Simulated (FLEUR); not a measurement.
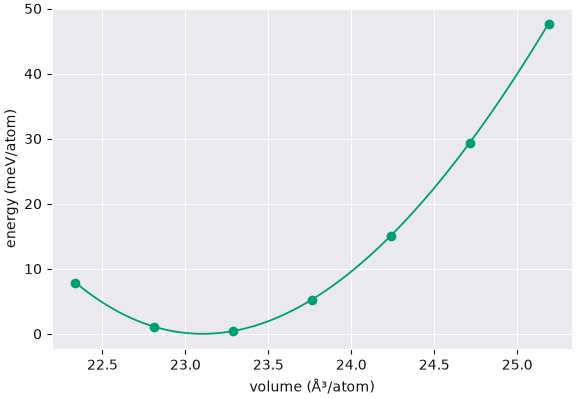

Calculation (FLEUR MaX-R8.1 (later development tree)): all-electron LAPW DFT, no spin polarisation; energies at scaled volumes of the given cell, shape and fractions fixed, counted from the fit's minimum, third-order Birch-Murnaghan fit. Level: PBEsol.

k mesh 8×8×5; occupations Fermi–Dirac; smearing width 0.05 eV; potentials all electron; program settings basis FLAPW, kmax 5.24 1/bohr.

Cell as given: a = 3.691 Å, b = 3.691 Å, c = 6.041 Å, α = 90.00°, β = 90.00°, γ = 120.00°; 3 atoms.

Figure. Energy against volume for ZrS₂, space group P-3m1 (No. 164).

A third-order Birch–Murnaghan fit gives V0 = 23.10 Å³/atom, B0 = 94 GPa and B′ = 4.1. The energy is 7.88 meV/atom at volume 22.34 Å³/atom and 47.69 meV/atom at 25.19 Å³/atom; the lowest computed point is at volume 23.29 Å³/atom (0.43 meV/atom), and no other minimum shows.

Limits of the calculation: the atomic fractions, and in a volume scan the shape, are frozen while scaling, which makes layered, chain and framework solids too stiff.
